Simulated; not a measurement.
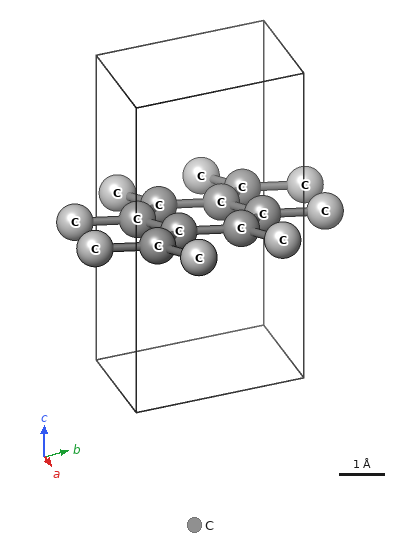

**Figure 1.** The structure (ball-and-stick view of the 2 × 2 repeat of the cell, with the vacuum cut short, seen slightly off an axis; neighbours outside the cell are drawn fainter). An atom can appear more than once, as a periodic image. Near neighbours in the periodic cell (some may lie outside the picture): C has 3 C at 1.42 Å.

# Single-point calculation of C

- system: C (P6/mmm, 2 atoms in the cell)
- method: DFT PBE+D3(BJ), scalar-relativistic, plane waves, PAW, spin-polarised

The structure derives from a Materials Project entry.

**Log**
```
Engine: dft, aarch64-unknown-linux-gnu
Pseudopotentials: kind: paw
Pseudopotential: C, paw, valence charge 4, recommended cutoff 420 eV (normal), C.paw
Functional definition: PBE
  parameter kappa = 0.804
  parameter beta = 0.06672455060314922
  exchange = pbe_x(kappa = kappa, mu = beta*pi^2/3)
  correlation = pbe_c(beta = beta)
Crystal: 2 atoms, lattice volume = 44.533 Å³
Basis set: ecut = 420 eV, 839 PW (Γ), exchange–correlation on 36×36×120 points (8 copies of the dense FFT grid, shifted against one another)
Bands: 9, of which v1, the nominal top of the filled ones, is band 4 counted from 1 (3 counted from 0)
Symmetry: 24 space group operations
Space group: P6/mmm (ITA 191), of the structure as read, at distance tolerance 3.5e-5 Å
Magnetic group: BNS 191.233 (UNI 1463), of the structure as read, at distance tolerance 3.5e-5 Å
k-points: 38 of 288
Non-local potential: C, projectors of the file, l = 0: 2, l = 1: 2, l = 2: 1
PAW form: soft (Blöchl's): semilocal exchange-correlation on the pseudo side does not see the compensation charge
PAW one-centre angular grid: C, 110 points (default); XC on 64 Gauss nodes
Initial density: superposition of atomic densities (neutral atoms: chi_scale 0, normalization atom)
Starting moments: Σ|m| = 2 μB on 2 of 2 sites
Initial wavefunctions: pseudopotential atomic-orbital guess
Functional: x = pbe(κ = 0.804, μ = 0.2195149727645171), c = pbe(β = 0.06672455060314922)
SCF iter   1: F=—  HF=-502.409181 eV  |F-HF|=—  |Δ(HF+E_count)|=         —  Δρ=7.94e-2 (↑4.58e-2 ↓7.94e-2)  dr2=2.82e0  dr2_m=1.01e0  M=0.028 μB ∫|m|=0.052 μB  β_m=0.30  ethr=3.10e-3  ⟨swp⟩=6.1  Hψ=5088  notcnv=0
preconditioner: auto → none  [insulator: Δε(μ)=1.043 eV  Ē_g=19.570 eV  σ=0.100 eV  W_gap=1.00  n_scr=4 (ndim 8)  ℏωp=15.7 eV  f_vac=0.523  D(μ)=0.00/eV (n_scr^D=0)  ε∞_Penn≈1.6]
SCF iter   2: F=—  HF=-501.994017 eV  |F-HF|=—  |Δ(HF+E_count)|=   4.15e-1  Δρ=5.18e-2 (↑3.21e-2 ↓5.18e-2)  dr2=9.15e-1  dr2_m=5.01e-1  M=0.028 μB ∫|m|=0.041 μB  β_m=0.30  ethr=3.10e-3  ⟨swp⟩=2.7  Hψ=1885  notcnv=0  defer=73
SCF iter   3: F=—  HF=-501.864039 eV  |F-HF|=—  |Δ(HF+E_count)|=   1.30e-1  Δρ=2.55e-2 (↑2.55e-2 ↓2.44e-2)  dr2=1.56e-2  dr2_m=2.43e-1  M=0.028 μB ∫|m|=0.039 μB  β_m=0.30  ethr=3.10e-3  ⟨swp⟩=3.1  Hψ=1651  notcnv=0  defer=72
SCF iter   4: F=—  HF=-501.963167 eV  |F-HF|=—  |Δ(HF+E_count)|=   9.91e-2  Δρ=1.73e-2 (↑1.71e-2 ↓1.73e-2)  dr2=1.98e-3  dr2_m=1.19e-1  M=0.028 μB ∫|m|=0.035 μB  β_m=0.30  ethr=1.95e-4  ⟨swp⟩=1.7  Hψ=1330  notcnv=0  defer=68
SCF iter   5: F=—  HF=-502.011329 eV  |F-HF|=—  |Δ(HF+E_count)|=   4.82e-2  Δρ=1.20e-2 (↑1.20e-2 ↓1.20e-2)  dr2=1.33e-5  dr2_m=5.86e-2  M=0.028 μB ∫|m|=0.032 μB  β_m=0.30  ethr=2.47e-5  ⟨swp⟩=2.8  Hψ=992  notcnv=0  defer=69
SCF iter   6: F=—  HF=-502.034489 eV  |F-HF|=—  |Δ(HF+E_count)|=   2.32e-2  Δρ=8.46e-3 (↑8.46e-3 ↓8.43e-3)  dr2=4.13e-6  dr2_m=2.91e-2  M=0.027 μB ∫|m|=0.030 μB  β_m=0.30  ethr=1.66e-7  ⟨swp⟩=3.1  Hψ=1111  notcnv=0  defer=70
Mixer restart at iter 6: flushing history
spin-set hold released at iteration 6 (site moments contracting): the magnetisation degrees of freedom join the quasi-Newton model from the next iteration; the mixer history was flushed
SCF iter   7: F=—  HF=-502.045982 eV  |F-HF|=—  |Δ(HF+E_count)|=   1.15e-2  Δρ=5.99e-3 (↑5.99e-3 ↓5.98e-3)  dr2=2.10e-6  dr2_m=1.46e-2  M=0.025 μB ∫|m|=0.027 μB  β_m=0.65  ethr=5.17e-8  ⟨swp⟩=3.3  Hψ=1119  notcnv=0  defer=70
SCF iter   8: F=—  HF=-502.058090 eV  |F-HF|=—  |Δ(HF+E_count)|=   1.21e-2  Δρ=5.00e-4 (↑4.99e-4 ↓5.00e-4)  dr2=6.91e-9  dr2_m=1.02e-4  M=0.006 μB ∫|m|=0.007 μB  β_m=0.82  ethr=2.63e-8  ⟨swp⟩=3.5  Hψ=1464  notcnv=0  defer=71
SCF iter   9: F=—  HF=-502.058226 eV  |F-HF|=—  |Δ(HF+E_count)|=   1.36e-4  Δρ=1.82e-4 (↑1.82e-4 ↓1.82e-4)  dr2=3.38e-10  dr2_m=1.35e-5  M=0.002 μB ∫|m|=0.003 μB  β_m=0.91  ethr=8.64e-11  ⟨swp⟩=4.5  Hψ=1574  notcnv=0  defer=71
SCF iter  10: F=—  HF=-502.058250 eV  |F-HF|=—  |Δ(HF+E_count)|=   2.42e-5  Δρ=6.44e-6 (↑6.44e-6 ↓6.13e-6)  dr2=2.11e-10  dr2_m=1.61e-8  M=-0.000 μB ∫|m|=0.000 μB  β_m=0.96  ethr=4.23e-12  ⟨swp⟩=5.1  Hψ=1729  notcnv=0  defer=71
iter 11 did not close the SCF: its close was put off for a magnetic moment that had not settled (scf_convergence_deferred on its scf_iter line)
SCF iter  11: F=-502.058250 eV  HF=-502.058250 eV  |F-HF|=3.51e-10  |Δ(HF+E_count)|=   2.25e-8  Δρ=1.04e-6 (↑1.04e-6 ↓8.57e-7)  dr2=9.99e-11  dr2_m=3.54e-10  M=0.000 μB ∫|m|=0.000 μB  β_m=0.95  ethr=2.63e-12  ⟨swp⟩=6.9  Hψ=4453  notcnv=0
SCF iter  12: F=-502.058250 eV  HF=-502.058250 eV  |F-HF|=9.78e-12  |Δ(HF+E_count)|=  5.79e-10  Δρ=2.08e-7 (↑1.24e-7 ↓2.08e-7)  dr2=2.53e-11  dr2_m=7.51e-12  M=0.000 μB ∫|m|=0.000 μB  ethr=1.25e-12  ⟨swp⟩=1.0  Hψ=1936  notcnv=0
WARN: the starting moments were not kept: the SCF closed with an absolute magnetisation of 2.1e-6 μB, where they sum to 2 μB in size (2 sites). That is at most 0.1 of that sum. Measured as dr2_m measures the in/out step, that magnetisation stands 1.6e-12 eV from none, at or under the dr2_threshold of 1.0e-7 eV: it is no larger than a step whose dr2_m would equal this threshold. The system may hold no moment; this SCF shows only that its start led to no more than that. To try another start: raise the starting moments (crystal.atoms[].spin, magnetization.per_species, magnetization.initial_magnetization, or on a non-collinear deck that types none of these the spinor_matrix: blocks that start its atoms; where the total moment is fixed, keep their sum and leave initial_magnetization as it is; typed ones take the place of any that the run laid by itself, positive ones on a crystal's lanthanoids without a Hubbard term where scf.initial_density.shell_occupations: [] is typed) or, if the notice of its spin-set hold's release reads "site moments contracting" or "site moments show no strong build", lengthen the hold (scf.mixing.spin_hold: { on: { confirm: 4 } }). Each may lead to a state that holds a moment. A second SCF, from the converged charge density, with the starting moments and any scf.initial_density.shell_occupations laid on it anew, would have followed, and was not run: the deck does not ask for one (magnetization.retry_lost_moments is false, the default). To let it run, set magnetization.retry_lost_moments: true and run the deck again, where that key's refused combinations let it; where memory then withholds it, that run's warning says so.
SCF 1 converged in 12 iterations: F = -502.058250 eV  dr2 = 2.53e-11
  greatest PAW one-centre occupation: 0.675 electrons in one spin orbital (limit 2), on the C atom at site 1 (counted from 0), in its partial waves of l = 0
```

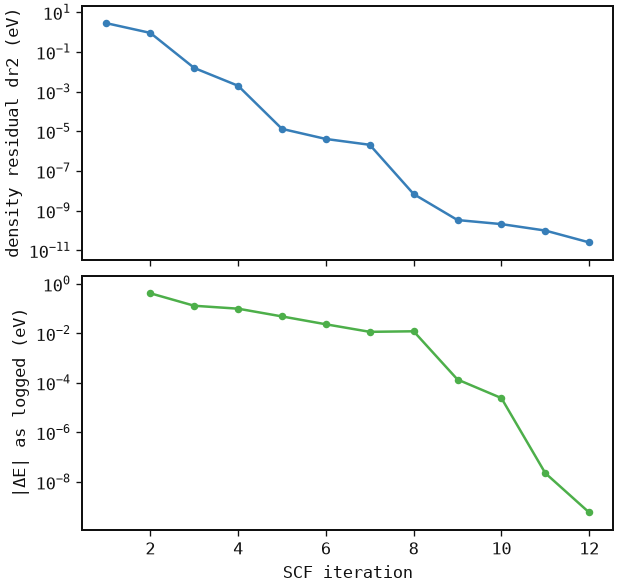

**Figure 2.** Convergence of the self-consistent field: density residual dr2 and size of the energy change against the SCF iteration. The residual falls at every step.

```
SCF converged after 12 iterations
Magnetization: 0.0000 μB (4.0000 up, 4.0000 down)
Absolute magnetization: 0.0000 μB (∫|ρ↑−ρ↓|, with the PAW one-centre terms)
Spin contamination: 0.0000 ħ² per cell (⟨S²⟩ above its minimum at these occupations)
Per-site moments (μB) at R_I (Å): [(3.501655598836961e-7, 0.5849540830351), (3.5016555989068315e-7, 0.5849540830351)]
Free energy (F): -502.058250 eV
Harris-Foulkes:  -502.058250 eV  (|F-HF|=9.78e-12)
Internal energy: -502.056683 eV  (E = F + TS)
E sigma→0 (E₀):  -502.057466 eV
Entropy (-TS):   -0.001567 eV (-0.784 meV/atom)
Fermi energy:    0.242010 eV
--- Per-component energies (eV) ---
  E_band       = -71.623237
  E_kinetic    = 182.355529
  E_local      = -1206.914795  (includes V_loc(G=0)·N_el)
  E_nonlocal   = 54.755901
  E_hartree    = 515.428102
  E_xc         = -96.113278
  E_vxc        = -118.991394  (∫ρ·V_xc dr)
  E_paw        = -198.751393  (= ΣΔE_a)
  E_vpaw       = -13.684540  (= ΣTr[D̂ρ^β])
  E_aug_tail   = 0.000015  (compensation charges beyond the density's cutoff)
  E_ewald      = 247.364256
  E_disp       = -0.181020  (pairwise vdW)
  E_smearing   = -0.001567  (= −TS)
  E_closure    = 0.000000  (closes the sum)
  Σ components = -502.058250   (vs F -502.058250, Δ=0.00e0)
--- Forces (eV/Å), atoms counted from 1 ---
  atom   1  C      0.00000000    -0.00000000     0.00000000
  atom   2  C      0.00000000     0.00000000     0.00000000
  max |Σ_I F_I| component: 0.00e0 eV/Å
--- Stress (GPa, compression-positive) ---
        2.017513       0.000000       0.000000
        0.000000       2.017513       0.000000
        0.000000       0.000000      -0.053652
  P = ⅓ Tr σ = 1.3271 GPa (13.271 kbar)
--- Band table (eV; the first three rows and the last of 76) ---
  k-point 0 ↑: bands = ["-19.3772", "-7.4600", "-2.8017", "-2.8017", "3.1915", "5.5085", "7.1999", "8.6453", "8.6453"]
  k-point 1 ↑: bands = ["-19.3772", "-7.4602", "-2.8021", "-2.8021", "3.9284", "3.9770", "8.6454", "8.6454", "9.1934"]
  k-point 2 ↑: bands = ["-19.2122", "-7.2621", "-3.4561", "-3.1447", "3.4168", "5.7287", "7.4125", "8.7234", "9.3466"]
  k-point 37 ↓: bands = ["-12.3993", "-12.3993", "-10.4153", "0.2419", "0.2419", "10.8563", "13.2822", "13.2822", "13.9421"]
--- Löwdin populations: 2 sites ---
  site symbol       q [e]    m [muB]
     0      C      3.9571     0.0000
     1      C      3.9571     0.0000
  spilling = 0.010732 (of n_electrons = 8.000000)
```

**File populations.tsv**
```
# site	symbol	l	j	q_up	q_dn
# orbitals = lowdin
# n_electrons = 8.000000
# spilling = 0.010732
0	C	0_2S	-	0.452256	0.452256
0	C	1_2P	-	1.526280	1.526279
1	C	0_2S	-	0.452256	0.452256
1	C	1_2P	-	1.526280	1.526279
```

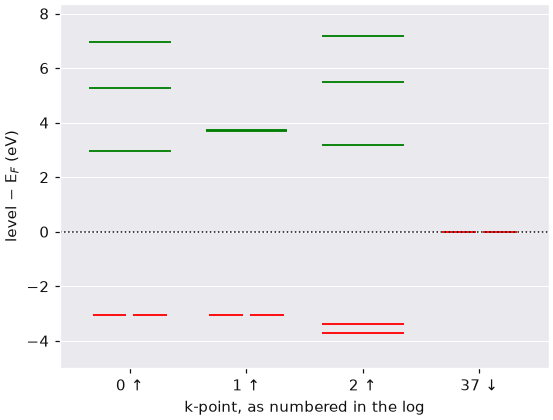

**Figure 3.** Kohn–Sham levels near the Fermi level (dotted) at the few k-points that the log prints; levels within 0.02 eV of each other stand side by side. The system is metallic on the full mesh.

The run was set up as follows.

**Input**
```yaml
crystal:
  lattice:
    - [2.4561701622, 0.0, 0.0]
    - [-1.2280850811, 2.1271057565, 0.0]
    - [0.0, 0.0, 8.52380336]
  atoms:
    - { symbol: C, position: [0.33333333, 0.66666667, 0.0], spin: 1.0 }
    - { symbol: C, position: [0.66666667, 0.33333333, 0.0], spin: 1.0 }
basis:
  ecutwfc: 420
kpoints:
  mp_grid: { grid: [12, 12, 2] }
hamiltonian:
  xc: pbe
  dispersion: d3bj
scf:
  occupations: { method: gaussian, width: 0.1 }
  lower_state_search: "off"
output:
  forces: true
  stress: true
  eigenvalues: true
  populations: true
magnetization:
  spin_polarized: true
```

Run as:
```bash
dft run input.yaml --threads 2 --pin off --max-ram 5120MiB --backend cpu --events-out ev --progress --plain --runs-dir out
```

**Key numbers**

| quantity | value |
| --- | --- |
| outcome | converged |
| space group (tolerance 0.01 Å) | P6/mmm (191) |
| electrons treated | 8 |
| free energy | −502.0582 eV |
| Fermi energy | 0.242 eV |
| gap on the k-point mesh | none (metallic) |
| net moment of the cell | 0.00 μB |
| integrated absolute moment | 0.00 μB |
| pressure | 1.33 GPa |
| largest force (length of the vector) | under 0.001 eV/Å |
| hardware | 2 threads of Arm Neoverse V2, 24 GiB of memory available, shared host |
| wall time | 1.7 s (CPU time 3.2 s) |
| peak memory | 0.27 GiB |

**Notes**

Warnings of the run: starting moments were lost or changed.
